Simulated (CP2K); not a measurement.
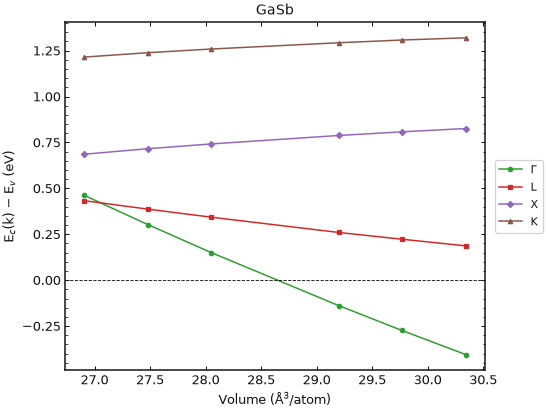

Lowest conduction level at each named k point, counted from the valence-band top at Γ. A negative value at Γ means that the s-like level, then filled, lies under the p-like triplet: the bands are inverted and there is no gap.

System: zincblende GaSb, space group F-43m, 2 atoms in the primitive cell. The cell is scaled uniformly. Method: PBEsol, POTENTIAL_UZH Sb GTH-PBE-q5, Ga GTH-PBE-q13; TZVP-MOLOPT-PBE-GTH basis, no spin polarisation, no spin-orbit coupling, 8×8×8 k mesh, Fermi-Dirac smearing of 0.05 eV (CP2K 2026.2).

Question: How does each level move from 26.91 Å³/atom to 30.34 Å³/atom?

Answer: Γ falls by 0.86 eV, L falls by 0.24 eV, X rises by 0.14 eV and K rises by 0.11 eV.

Question: What are the deformation potentials dE/d ln V?

Answer: Straight lines against ln V have slopes of −7.2 eV at Γ, −2.1 eV at L, +1.2 eV at X and +0.9 eV at K.

Question: Where does the gap at Γ close?

Answer: The gap at Γ closes near 28.65 Å³/atom, by interpolation; on the side of negative values the bands are inverted.

The values:
| volume | Γ (eV) | L (eV) | X (eV) | K (eV) |
| --- | --- | --- | --- | --- |
| 26.91 Å³/atom | 0.46 | 0.43 | 0.69 | 1.21 |
| 27.48 Å³/atom | 0.30 | 0.39 | 0.72 | 1.24 |
| 28.05 Å³/atom | 0.15 | 0.34 | 0.74 | 1.26 |
| 29.20 Å³/atom | −0.14 | 0.26 | 0.79 | 1.29 |
| 29.77 Å³/atom | −0.27 | 0.22 | 0.81 | 1.31 |
| 30.34 Å³/atom | −0.40 | 0.19 | 0.83 | 1.32 |

The potentials were made for another functional. The basis of atomic orbitals isn't converged, which shifts gaps and empty levels. Spin-orbit coupling is left out, which matters for Sb. LDA, GGA and most meta-GGA functionals understate gaps. Measured GaSb has a positive gap at its own volume; this functional understates it.

Run times: 6 timed runs behind this (PBEsol single point; inputs of 2 atoms) took 50 to 56 s of wall time each (median 54 s), on one thread of Intel Xeon Platinum 8259CL (Skylake/Cascade Lake). Launch command: `OMP_NUM_THREADS=1 cp2k.psmp -i gasb_eos.inp -o gasb_eos.out`. The hosts were shared with other jobs.
